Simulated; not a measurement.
## NiSi₂: 6 runs along one coordinate

System: NiSi₂ (C2/m, 6 atoms in the cell).
Method: DFT PBE, scalar-relativistic, plane waves, PAW, no spin polarisation.

The 6 runs differ only in the geometry, by a shift of atoms along one path in a fixed cell. The shift s is measured from run 4: Si4 moves along the Cartesian direction (0.58, 0.58, 0.58), and Si1, Si2, Si3, Ni5 and Ni6 with it in fixed proportion. The structure derives from an entry of the Crystallography Open Database.

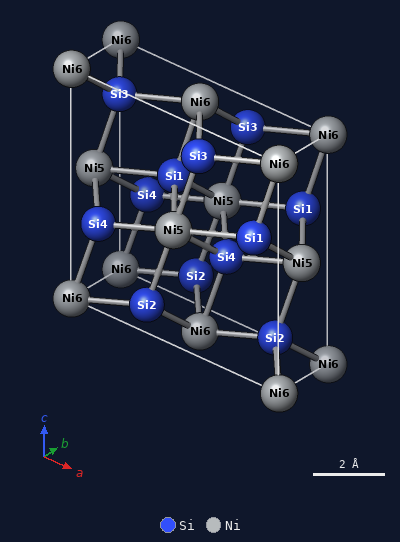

Figure 1. The structure of run 4 (ball-and-stick view of the cell 2 times as large as that of the calculation, set on its symmetry axes, seen slightly off an axis; atoms are numbered from 1 in the order of the input). An atom can appear more than once, as a periodic image.

### Input of run 4
```yaml
crystal:
  lattice:
    - [0.0, -2.7234129054, -2.7234129054]
    - [-2.7234129054, 0.0, -2.7234129054]
    - [2.7234129054, 2.7234129054, -5.4468258107]
  atoms:
    - { symbol: Si, position: [0.1170501827, 0.1170501827, 0.6276499391] }
    - { symbol: Si, position: [0.6329498173, 0.6329498173, 0.1223500609] }
    - { symbol: Si, position: [0.3829498173, 0.3829498173, 0.8723500609] }
    - { symbol: Si, position: [0.8670501827, 0.8670501827, 0.3776499391] }
    - { symbol: Ni, position: [0.5047146972, 0.5047146972, 0.5002629652] }
    - { symbol: Ni, position: [0.9952853028, -0.0047146972, -0.0002629652] }
basis:
  ecutwfc: 420
kpoints:
  mp_grid: { grid: [12, 12, 14] }
hamiltonian:
  xc: pbe
scf:
  occupations: { method: gaussian, width: 0.15 }
output:
  forces: true
  stress: true
  eigenvalues: true
```

Command:
```bash
dft run input.yaml --threads 2 --pin off --max-ram 5120MiB --backend cpu --events-out ev --progress --plain --runs-dir out
```

Lattice vectors (Å) and fractional positions of run 4:
```
   0.000000   -2.723413   -2.723413
  -2.723413    0.000000   -2.723413
   2.723413    2.723413   -5.446826
Si  0.117050  0.117050  0.627650
Si  0.632950  0.632950  0.122350
Si  0.382950  0.382950  0.872350
Si  0.867050  0.867050  0.377650
Ni  0.504715  0.504715  0.500263
Ni  0.995285 -0.004715 -0.000263
```

Run 5 differs from it as follows:
```diff
-    - { symbol: Si, position: [0.1170501827, 0.1170501827, 0.6276499391] }
-    - { symbol: Si, position: [0.6329498173, 0.6329498173, 0.1223500609] }
-    - { symbol: Si, position: [0.3829498173, 0.3829498173, 0.8723500609] }
-    - { symbol: Si, position: [0.8670501827, 0.8670501827, 0.3776499391] }
-    - { symbol: Ni, position: [0.5047146972, 0.5047146972, 0.5002629652] }
-    - { symbol: Ni, position: [0.9952853028, -0.0047146972, -0.0002629652] }
+    - { symbol: Si, position: [0.113075274, 0.113075274, 0.6289749087] }
+    - { symbol: Si, position: [0.636924726, 0.636924726, 0.1210250913] }
+    - { symbol: Si, position: [0.386924726, 0.386924726, 0.8710250913] }
+    - { symbol: Si, position: [0.863075274, 0.863075274, 0.3789749087] }
+    - { symbol: Ni, position: [0.5070720458, 0.5070720458, 0.5003944478] }
+    - { symbol: Ni, position: [0.9929279542, -0.0070720458, -0.0003944478] }
```

### Results, with one run withheld

```csv
run,shift s of Si4 (Å),"free energy per atom, from the lowest run given (meV)",pressure (GPa),force along the path (eV/Å)
1,−0.2500,231.10,8.63,15.152
2,−0.1500,52.01,2.03,6.772
3,−0.0250,0.00,0.01,−1.636
4,0.0000,10.26,0.42,−3.295
5,0.0250,?,?,?
6,0.1250,172.95,6.54,−12.795
```

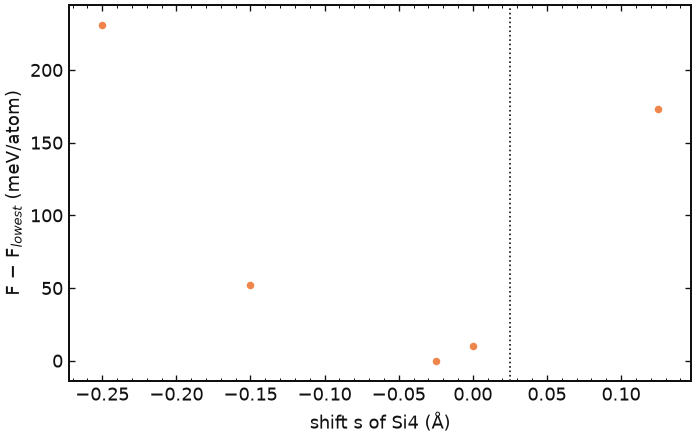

Figure 2. Free energy per atom of the runs given; the dotted line marks run 5.

What should run 5 give?

A cubic polynomial in the coordinate, fitted to the 5 runs given, misses them by at most 0.60 meV per atom. With x = s + 0.0600, it reads F = −4.4423 − 94.158 x + 5857.5 x² − 899.18 x³ (meV per atom). At run 5 it gives 29.32 meV per atom, and the run itself gives 27.52. The slope of the fit gives a force −dF/ds of −5.293 eV/Å along the path (summed over the atoms that move), and the printed forces give −4.998 eV/Å. The fit has its minimum at s = −0.0519 Å. The fit misses that run by 1.80 meV per atom.

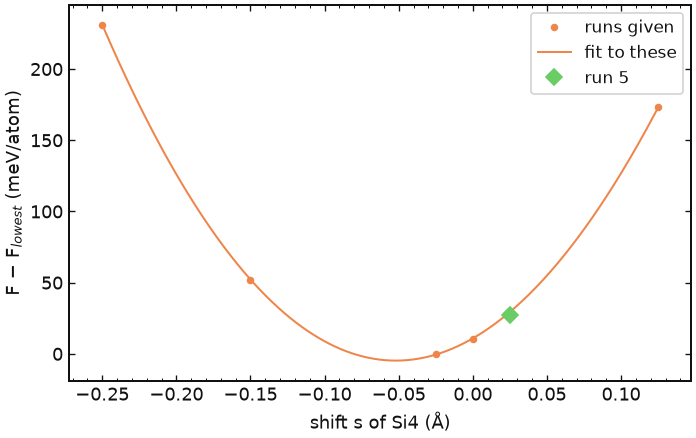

Figure 3. The fit and the withheld run.

### Output, shortened to warnings, some set-up lines, iterations and results (run 5)
```
Basis set: ecut = 420 eV, 1545 PW (Γ), exchange–correlation on 54×54×90 points (8 copies of the dense FFT grid, shifted against one another)
Symmetry: 4 space group operations
k-points: 554 of 2016
Initial density: superposition of atomic densities (neutral atoms: chi_scale 0, normalization atom), corrected by the library's trained network
[...]
SCF iter   1: F=—  HF=-14224.633211 eV  |F-HF|=—  |Δ(HF+E_count)|=         —  Δρ=9.13e-3  dr2=4.78e-2  ethr=1.77e-3  ⟨swp⟩=5.8  Hψ=77307  notcnv=0
SCF iter   2: F=—  HF=-14224.628962 eV  |F-HF|=—  |Δ(HF+E_count)|=   4.25e-3  Δρ=3.32e-3  dr2=7.73e-3  ethr=9.19e-5  ⟨swp⟩=1.0  Hψ=22186  notcnv=0
SCF iter   3: F=—  HF=-14224.628259 eV  |F-HF|=—  |Δ(HF+E_count)|=   7.02e-4  Δρ=5.33e-4  dr2=2.86e-4  ethr=1.49e-5  ⟨swp⟩=1.2  Hψ=18374  notcnv=0
SCF iter   4: F=—  HF=-14224.628333 eV  |F-HF|=—  |Δ(HF+E_count)|=   7.33e-5  Δρ=2.33e-4  dr2=5.19e-5  ethr=5.50e-7  ⟨swp⟩=2.1  Hψ=28347  notcnv=0
SCF iter   5: F=—  HF=-14224.628361 eV  |F-HF|=—  |Δ(HF+E_count)|=   2.80e-5  Δρ=7.83e-5  dr2=7.69e-6  ethr=9.98e-8  ⟨swp⟩=2.1  Hψ=24104  notcnv=0
SCF iter   6: F=—  HF=-14224.628365 eV  |F-HF|=—  |Δ(HF+E_count)|=   4.37e-6  Δρ=7.30e-5  dr2=2.52e-6  ethr=1.48e-8  ⟨swp⟩=2.0  Hψ=27833  notcnv=0
SCF iter   7: F=—  HF=-14224.628365 eV  |F-HF|=—  |Δ(HF+E_count)|=   7.69e-8  Δρ=1.52e-5  dr2=1.97e-7  ethr=4.85e-9  ⟨swp⟩=2.0  Hψ=24829  notcnv=0
SCF iter   8: F=-14224.628365 eV  HF=-14224.628365 eV  |F-HF|=1.35e-9  |Δ(HF+E_count)|=   3.89e-9  Δρ=2.00e-6  dr2=3.79e-9  ethr=1.92e-10  ⟨swp⟩=7.9  Hψ=76208  notcnv=0
SCF 1 converged in 8 iterations: F = -14224.628365 eV  dr2 = 3.79e-9
SCF converged after 8 iterations
Free energy (F): -14224.628365 eV
Harris-Foulkes:  -14224.628365 eV  (|F-HF|=1.35e-9)
Internal energy: -14224.606358 eV  (E = F + TS)
E sigma→0 (E₀):  -14224.617361 eV
Entropy (-TS):   -0.022007 eV (-3.668 meV/atom)
Fermi energy:    12.864250 eV
--- Per-component energies (eV) ---
  E_band       = -703.979894
  E_kinetic    = 739.005164
  E_local      = -9880.213757  (includes V_loc(G=0)·N_el)
  E_nonlocal   = 1359.724791
  E_hartree    = 4270.754450
  E_xc         = -397.753229
  E_vxc        = -415.894432  (∫ρ·V_xc dr)
  E_paw        = -5303.108402  (= ΣΔE_a)
  E_vpaw       = -1048.105148  (= ΣTr[D̂ρ^β])
  E_aug_tail   = 0.001108  (compensation charges beyond the density's cutoff)
  E_ewald      = -5013.016482
  E_smearing   = -0.022007  (= −TS)
  E_closure    = 0.000000  (closes the sum)
  Σ components = -14224.628365   (vs F -14224.628365, Δ=0.00e0)
--- Forces (eV/Å), atoms counted from 1 ---
  atom   1  Si    -0.45304842    -0.45304842    -0.39218585
  atom   2  Si     0.55654846     0.55654846     0.60752363
  atom   3  Si     0.45304842     0.45304842     0.39218585
  atom   4  Si    -0.55654846    -0.55654846    -0.60752363
  atom   5  Ni     0.45589594     0.45589594     0.98695052
  atom   6  Ni    -0.45589594    -0.45589594    -0.98695052
  max |Σ_I F_I| component: 1.11e-16 eV/Å
--- Stress (GPa, compression-positive) ---
        1.220690       0.612687       0.728191
        0.612687       1.220690       0.728191
        0.728191       0.728191       0.815950
  P = ⅓ Tr σ = 1.0858 GPa (10.858 kbar)
```

Notes: The run has no spin polarisation, so a magnetic state may lie lower.

Timing: 6 timed runs behind this (PBE single point; inputs of 6 atoms) needed 36 to 53 s of wall time each (median 44 s), on 2 threads of Intel Xeon at 2.7 GHz. The hosts were shared, and the program was a development build.
